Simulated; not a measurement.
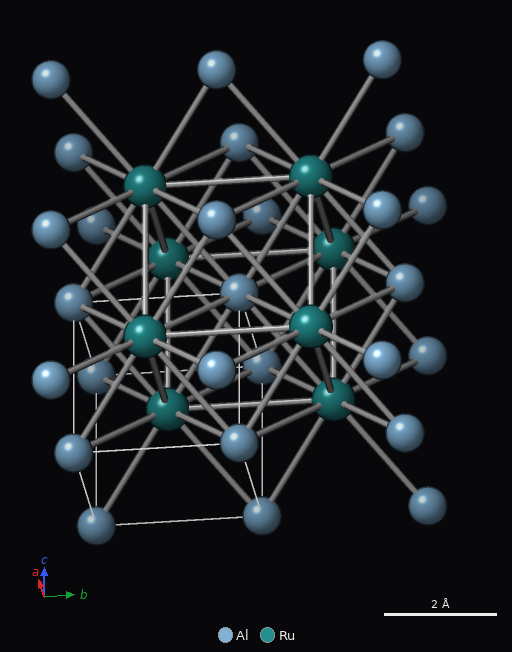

Reference structure: a symmetric starting cell of AlRu. A ball-and-stick model of the cell of the calculation, repeated 2 × 2 × 2 with one cell outlined, seen from a free direction.

All numbers below come from DFT PBE, scalar-relativistic, plane waves, PAW. (plane-wave cutoff 420 eV; k-point mesh 12 × 12 × 12; occupations gaussian; smearing width 0.1 eV; no spin polarisation)

Now this is done to it. The cell is strained by +10.2 % along b and +1.2 % across it (volume +12.7 %), the atoms keeping their fractional coordinates. No relaxation follows. The starting cell wasn't computed here and needn't be at equilibrium, so the pressure needn't be due to the change alone.

The input:
```yaml
crystal:
  lattice:
    - [3.026392308, 0.0, 0.0]
    - [0.0, 3.295636308, 0.0]
    - [0.0, 0.0, 3.026392308]
  atoms:
    - { symbol: Al, position: [0.0, 0.0, 0.0] }
    - { symbol: Ru, position: [0.5, 0.5, 0.5] }
basis:
  ecutwfc: 420
kpoints:
  mp_grid: { grid: [12, 12, 12] }
hamiltonian:
  xc: pbe
scf:
  occupations: { method: gaussian, width: 0.1 }
output:
  forces: true
  stress: true
  eigenvalues: true
  populations: true
```

Launched with:
```bash
dft run input.yaml --threads 1 --pin off --max-ram 1331MiB --backend cpu --events-out ev --progress --plain --runs-dir out
```

> What does the calculation give for the changed structure?

The pressure is −16.7 GPa (not all of it need come from the change, since the unchanged cell can be under pressure at this level too). The principal stresses (compression positive) are −23.6 GPa along b and −13.3 GPa across it. All forces vanish by symmetry. Among the bonded contacts that change: Ru–Ru 2.992 → 3.026 to 3.296 Å, Al–Ru 2.591 → 2.701 Å. The space group (tolerance 0.01 Å) goes from Pm-3m (No. 221) to P4/mmm (No. 123).

The changed structure in the same view:

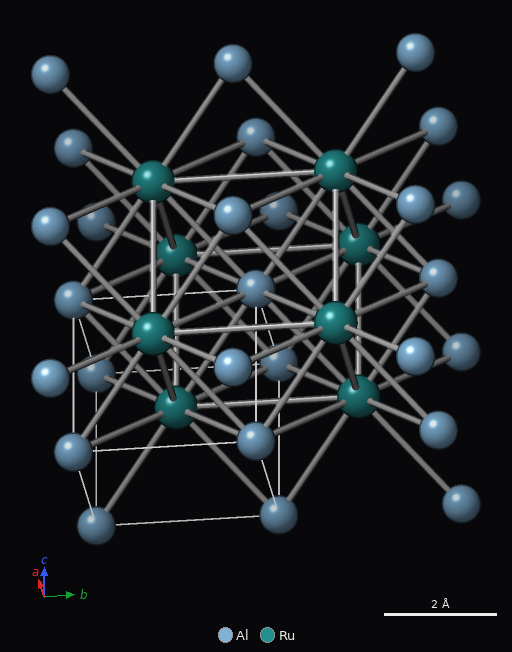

The PBE single point behind this (2 atoms in its input) took 11 s on one thread (processor not recorded). The program was a development build.
